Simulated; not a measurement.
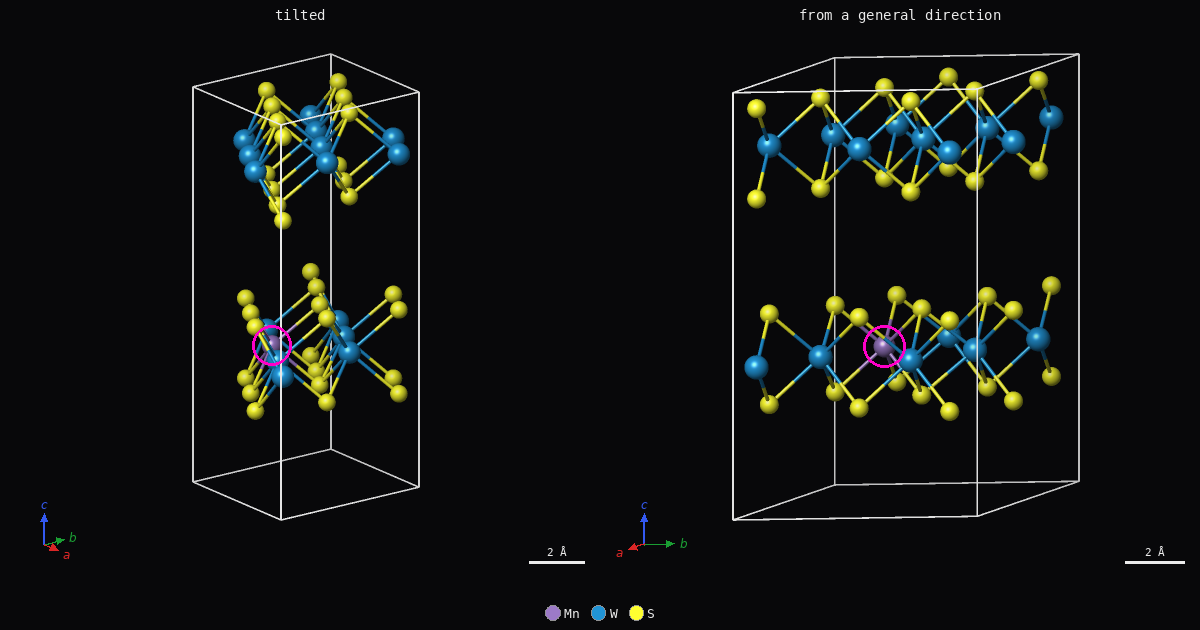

The crystal in a ball-and-stick representation, seen slightly off an axis and from a general direction. The edges of the supercell are marked. The host is WS2, in a cell of 42 sites, and the cell is neutral. A ring marks the defect's site.

Question: What defect is present?

Answer: Manganese on a tungsten site (a substitutional impurity). It is bonded to six S in a trigonal prismatic arrangement at about 2.3 Å. Some metal-metal contacts may not be counted.

The numbers come from DFT PBE, scalar-relativistic, plane waves, PAW, using plane waves up to 420 eV, 2×2×2 k-points, Gaussian smearing of 0.01 eV, collinear spins.

Question: Does a spin moment come with the defect?

Answer: Yes, a net moment of 1.0 μB per cell in this solution.

The atoms were relaxed in the host's cell with the program, DFT PBE, scalar-relativistic, plane waves, PAW.

A run of the PBE relaxation behind this (42 atoms in its input) took 2.5 min of wall time on 4 threads of Arm Neoverse V1, with a peak memory of 4.2 GiB. The machine was shared, so the time is rough. The program was a development build.
